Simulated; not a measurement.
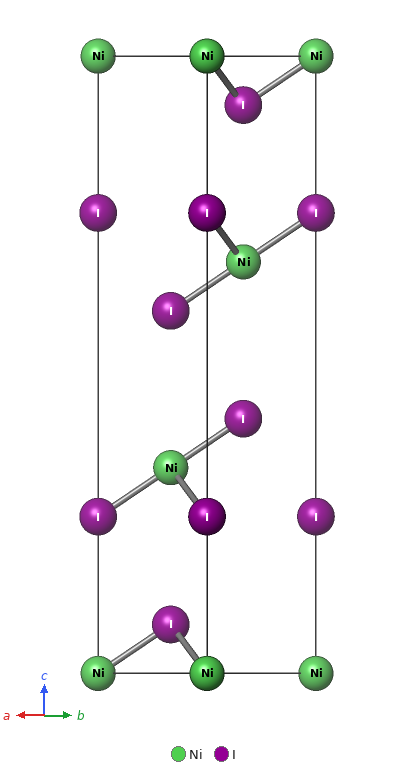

The image is a ball-and-stick drawing of a crystal, viewed along [110]. Atoms at the boundary of the conventional unit cell (the box) are drawn once for each face, edge or corner they touch.

The box has a = 3.878 Å, b = 3.878 Å, c = 19.043 Å, α = 90.00°, β = 90.00°, γ = 120.00°.

Bonds are drawn for I–Ni up to 3.40 Å (cut-off distances).

The composition is NiI$_{2}$.

Which Bravais lattice does it have?

Answer. Rhombohedral (trigonal R) lattice; the crystal system is trigonal.

What is I bonded to?

Answer. Three Ni in a trigonal pyramidal arrangement at about 2.7 Å.

How far does the bonding extend?

Answer. The contacts within bonding distance build NiI2 layers parallel to (001).

The structure comes from a structure based on an entry of the Crystallography Open Database. It was relaxed at fixed volume with the program, DFT PBE+D3(BJ), scalar-relativistic, plane waves, PAW.

Cost: the PBE+D3(BJ) fixed-volume relaxation behind this (3 atoms in its input) took 2.9 min of wall time on one thread of Intel Xeon 6975P-C (Granite Rapids). The host was shared, so the time is rough. The program was a development build.
